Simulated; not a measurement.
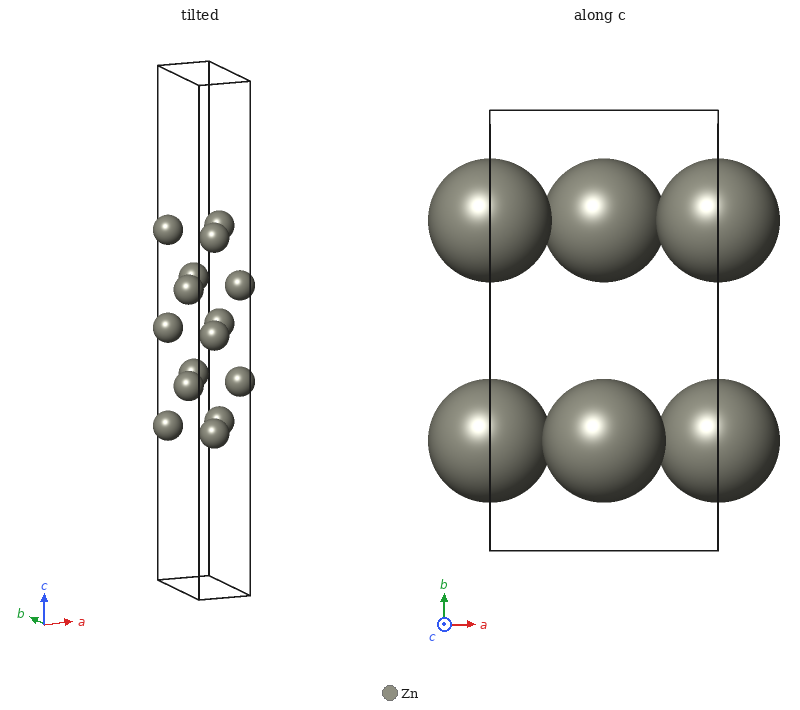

Spheres-only representation of a periodic structure, projected slightly off an axis and along the c axis. One simulation cell is outlined, and atoms on its boundary appear in each equivalent place.

What can be read from this drawing?

- The element is zinc.
- The cell holds ten atoms.

It goes back to a structure based on an entry of the Materials Project, from which, or from its relaxed cell, a slab was cut. The atoms were relaxed in a fixed cell with DFT PBE, scalar-relativistic, plane waves, PAW.

The PBE relaxation behind this (10 atoms in its input) took 55 s of wall time on 4 threads of AMD EPYC 9R45 (Zen 5), with a peak memory of 1.1 GiB. The host was shared, so the time is rough. The program was a development build.
